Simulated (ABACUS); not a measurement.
# Electronic-structure run of ZnSe (part 2 of 2)

The same run, continued: ZnSe (F-43m, 2 atoms in the cell); Kohn-Sham DFT of a periodic cell, TM, SG15 ONCV 1.2 PBE, no spin polarisation (ABACUS 3.10.1); cutoff 1374.17 eV, 5×5×5 k-mesh, fermi-dirac of 0.05 eV. The structure derives from an entry of the Crystallography Open Database.

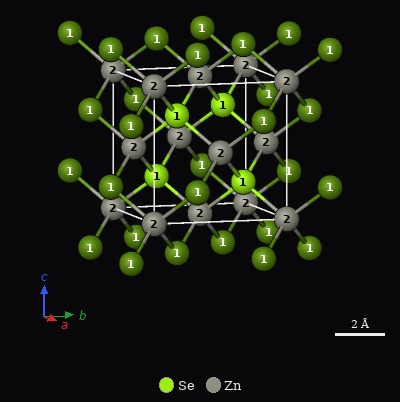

Figure 1. The structure as given in the input (ball-and-stick view of the cell 4 times as large as that of the calculation, set on its symmetry axes, seen slightly off an axis; neighbours outside the cell are drawn fainter; atoms are numbered from 1 in the order of the input).

## Output, continued
```
----------------------------------------------------------
 E_KohnSham     -418.8760198352      -5699.1006253196
 E_Harris       -415.0845532714      -5647.5150762754
 E_Fermi        0.5666144398         7.7091849508
----------------------------------------------------------

 PW ALGORITHM --------------- ION=   1  ELEC=   3--------------------------------

 Density error is 0.00142884928276
                          Error Threshold = 0.000135120498466
----------------------------------------------------------
     Energy           Rydberg                 eV
----------------------------------------------------------
 E_KohnSham     -418.8977347302      -5699.3960716231
 E_Harris       -418.5958695261      -5695.2889848198
 E_Fermi        0.5698763302         7.7535652463
----------------------------------------------------------

 PW ALGORITHM --------------- ION=   1  ELEC=   4--------------------------------

 Density error is 0.000126232133333
                          Error Threshold = 5.49557416447e-06
----------------------------------------------------------
     Energy           Rydberg                 eV
----------------------------------------------------------
 E_KohnSham     -418.8981364259      -5699.4015369740
 E_Harris       -418.9875921532      -5700.6186445830
 E_Fermi        0.5694073198         7.7471840325
----------------------------------------------------------

 PW ALGORITHM --------------- ION=   1  ELEC=   5--------------------------------

 Density error is 2.22392158843e-05
                          Error Threshold = 4.85508205125e-07
----------------------------------------------------------
     Energy           Rydberg                 eV
----------------------------------------------------------
 E_KohnSham     -418.8982383305      -5699.4029234571
 E_Harris       -418.8526040443      -5698.7820371401
 E_Fermi        0.5680314022         7.7284637125
----------------------------------------------------------

 PW ALGORITHM --------------- ION=   1  ELEC=   6--------------------------------

 Density error is 1.48671913927e-06
                          Error Threshold = 8.55354457089e-08
----------------------------------------------------------
     Energy           Rydberg                 eV
----------------------------------------------------------
 E_KohnSham     -418.8982477212      -5699.4030512241
 E_Harris       -418.9074827126      -5699.5286997284
 E_Fermi        0.5682986500         7.7320998062
----------------------------------------------------------

 PW ALGORITHM --------------- ION=   1  ELEC=   7--------------------------------

 Density error is 4.35809326886e-08
                          Error Threshold = 5.71815053564e-09
----------------------------------------------------------
     Energy           Rydberg                 eV
----------------------------------------------------------
 E_KohnSham     -418.8982480395      -5699.4030555547
 E_Harris       -418.8999688748      -5699.4264687202
 E_Fermi        0.5682005386         7.7307649322
----------------------------------------------------------

 PW ALGORITHM --------------- ION=   1  ELEC=   8--------------------------------

 Density error is 8.1773783315e-10
                          Error Threshold = 1.67618971879e-10
----------------------------------------------------------
     Energy           Rydberg                 eV
----------------------------------------------------------
 E_KohnSham     -418.8982480534      -5699.4030557436
 E_KS(sigma->0) -418.8982480527      -5699.4030557347
 E_Harris       -418.8978297751      -5699.3973647752
 E_band         -47.8665885176       -651.2583476613
 E_one_elec     -353.3267450050      -4807.2569878617
 E_Hartree      179.2133265987       2438.3223992779
 E_xc           -40.1703419701       -546.5455414014
 E_Ewald        -204.6144876757      -2783.9229257408
 E_entropy(-TS) -0.0000000013        -0.0000000177
 E_descf        0.0000000000         0.0000000000
 E_exx          0.0000000000         0.0000000000
 E_Fermi        0.5681879032         7.7305930176
----------------------------------------------------------

 charge density convergence is achieved
 final etot is -5699.4030557 eV
 EFERMI = 7.7305930176 eV
The vacuum level is 10.417425478 eV

 STATE ENERGY(eV) AND OCCUPATIONS    NSPIN == 1
 1/10 kpoint (Cartesian) = 0.0000 0.0000 0.0000 (1304 pws)
       1       -118.490      0.0160000
       2       -72.8008      0.0160000
       3       -72.8008      0.0160000
       4       -72.8008      0.0160000
       5       -6.33864      0.0160000
       6       0.408890      0.0160000
       7       0.408890      0.0160000
       8       0.408890      0.0160000
       9       0.768866      0.0160000
      10       0.768866      0.0160000
      11        6.96711      0.0160000
      12        6.96711      0.0160000
      13        6.96711      0.0160000
      14        8.43919    1.12023e-08
      15        12.9431    8.48540e-48
      16        12.9431    8.48540e-48
      17        12.9431    8.48540e-48
      18        16.6072    1.26692e-79
      19        18.5164        0.00000
      20        18.5164        0.00000
      21        19.7133        0.00000
      22        19.7133        0.00000
      23        19.7133        0.00000

 2/10 kpoint (Cartesian) = 0.14142 0.14142 0.14142 (1309 pws)
       1       -118.490       0.128000
       2       -72.8009       0.128000
       3       -72.8008       0.128000
       4       -72.8008       0.128000
       5       -6.09796       0.128000
       6       0.441592       0.128000
       7       0.445038       0.128000
       8       0.445038       0.128000
       9       0.767809       0.128000
      10       0.767809       0.128000
      11        4.64699       0.128000
      12        6.63264       0.128000
      13        6.63264       0.128000
      14        9.81594    9.86598e-20
      15        13.0531    7.52463e-48
      16        13.4397    3.30037e-51
      17        13.4397    3.30037e-51
      18        17.2932    1.11623e-84
      19        17.2932    1.11623e-84
      20        17.5011    1.74464e-86
      21        19.6636        0.00000
      22        22.7922        0.00000
      23        22.7922        0.00000

 3/10 kpoint (Cartesian) = 0.28284 0.28284 0.28284 (1307 pws)
       1       -118.490       0.128000
       2       -72.8009       0.128000
       3       -72.8009       0.128000
       4       -72.8009       0.128000
       5       -5.64964       0.128000
       6       0.490605       0.128000
       7       0.490605       0.128000
       8       0.734205       0.128000
       9       0.783344       0.128000
      10       0.783344       0.128000
      11        2.30664       0.128000
      12        6.18234       0.128000
      13        6.18234       0.128000
      14        9.74178    4.34778e-19
      15        13.4748    1.63418e-51
      16        13.4748    1.63418e-51
      17        14.8600    1.51917e-63
      18        17.1940    8.11858e-84
      19        18.8944        0.00000
      20        18.8944        0.00000
      21        22.1142        0.00000
      22        23.1556        0.00000
      23        23.1556        0.00000

 4/10 kpoint (Cartesian) = 0.0000 0.0000 0.28284 (1307 pws)
       1       -118.490      0.0960000
       2       -72.8009      0.0960000
       3       -72.8009      0.0960000
       4       -72.8009      0.0960000
       5       -6.01737      0.0960000
       6       0.399862      0.0960000
       7       0.483051      0.0960000
       8       0.483051      0.0960000
       9       0.747527      0.0960000
      10       0.785348      0.0960000
      11        4.75786      0.0960000
      12        6.06361      0.0960000
      13        6.06361      0.0960000
      14        10.7363    7.50460e-28
      15        11.3832    1.80291e-33
      16        14.4633    3.18445e-60
      17        14.4633    3.18445e-60
      18        15.2223    8.13098e-67
      19        19.0839        0.00000
      20        19.4653        0.00000
      21        21.1325        0.00000
      22        21.1325        0.00000
      23        21.3033        0.00000

 5/10 kpoint (Cartesian) = 0.14142 0.14142 0.42426 (1307 pws)
       1       -118.490       0.384000
       2       -72.8009       0.384000
       3       -72.8009       0.384000
       4       -72.8009       0.384000
       5       -5.62929       0.384000
       6       0.470647       0.384000
       7       0.543673       0.384000
       8       0.598893       0.384000
       9       0.791460       0.384000
      10       0.796934       0.384000
      11        3.01526       0.384000
      12        5.24587       0.384000
      13        5.59326       0.384000
      14        10.8373    3.97823e-28
      15        12.2104    4.70739e-40
      16        13.9442    4.10776e-55
      17        14.9854    3.71769e-64
      18        17.4187    2.72211e-85
      19        19.7145        0.00000
      20        20.0538        0.00000
      21        21.9998        0.00000
      22        23.0272        0.00000
      23        24.3111        0.00000

 6/10 kpoint (Cartesian) = 0.84853 -0.28284 -0.28284 (1312 pws)
       1       -118.490       0.384000
       2       -72.8009       0.384000
       3       -72.8009       0.384000
       4       -72.8009       0.384000
       5       -5.46085       0.384000
       6       0.506047       0.384000
       7       0.544972       0.384000
       8       0.745582       0.384000
       9       0.778850       0.384000
      10       0.956324       0.384000
      11        2.16559       0.384000
      12        4.60423       0.384000
      13        5.77294       0.384000
      14        10.9521    4.00780e-29
      15        12.7763    5.72244e-45
      16        14.4798    9.14433e-60
      17        15.1771    8.03592e-66
      18        17.6392    3.30419e-87
      19        18.4812        0.00000
      20        19.7527        0.00000
      21        22.2512        0.00000
      22        23.9643        0.00000
      23        24.5582        0.00000

[... levels at 4 further k points ...]

------------------------------------------------------------------------------------------
 TOTAL-FORCE (eV/Angstrom)
------------------------------------------------------------------------------------------
                       Se1         0.0000000000         0.0000000000         0.0000000000
                       Zn1         0.0000000000         0.0000000000         0.0000000000
------------------------------------------------------------------------------------------

----------------------------------------------------------------
 TOTAL-STRESS (KBAR)
----------------------------------------------------------------
        -2.2297119936         0.0000000000         0.0000000000
        -0.0000000000        -2.2297119936         0.0000000000
         0.0000000000        -0.0000000000        -2.2297119936
----------------------------------------------------------------
 TOTAL-PRESSURE: -2.229712 KBAR

 --------------------------------------------
 !FINAL_ETOT_IS -5699.4030557435517039 eV
 --------------------------------------------
```

This output came from the following input.

## Input file
```
INPUT_PARAMETERS
suffix              ZnSe
calculation         scf
basis_type          pw
pseudo_dir          ./
symmetry            1
dft_functional      MGGA_X_TM+MGGA_C_TM
ecutwfc             101
pseudo_rcut         10
nspin               1
nbands              23
ks_solver           dav
smearing_method     fd
smearing_sigma      0.00367493
scf_thr             1e-08
scf_nmax            100
mixing_type         broyden
mixing_beta         0.7
cal_force           1
cal_stress          1
mixing_tau          1
out_chg             1
out_pot             2
out_elf             1
```

## File STRU
```
ATOMIC_SPECIES
Se 78.9710 Se_ONCV_PBE-1.2.upf
Zn 65.3800 Zn_ONCV_PBE-1.2.upf

LATTICE_CONSTANT
7.5732633804

LATTICE_VECTORS
0.0000000000 0.7071067812 0.7071067812
0.7071067812 0.0000000000 0.7071067812
0.7071067812 0.7071067812 0.0000000000

ATOMIC_POSITIONS
Cartesian

Se
0.0
1
1.0606601718 1.0606601718 1.0606601718 1 1 1

Zn
0.0
1
0.0000000000 0.0000000000 0.0000000000 1 1 1
```

## File KPT
```
K_POINTS
0
Gamma
5 5 5 0 0 0
```

Run as:
```bash
OMP_NUM_THREADS=1 mpirun -np 4 abacus > log
```

## Results in brief

```json
{"quantity": "outcome", "value": "converged"}
{"quantity": "space group (tolerance 0.01 Å)", "value": "F-43m (216)"}
{"quantity": "electrons treated", "value": "26"}
{"quantity": "free energy", "value": "−5699.4031 eV"}
{"quantity": "Fermi energy of the self-consistent step", "value": "7.731 eV"}
{"quantity": "gap on the k-point mesh", "value": "1.47 eV"}
{"quantity": "pressure", "value": "−0.22 GPa"}
{"quantity": "largest force (length of the vector)", "value": "under 0.001 eV/Å"}
{"quantity": "hardware", "value": "4 threads of AMD EPYC (Zen 5), 16 GiB of memory available, shared host"}
```
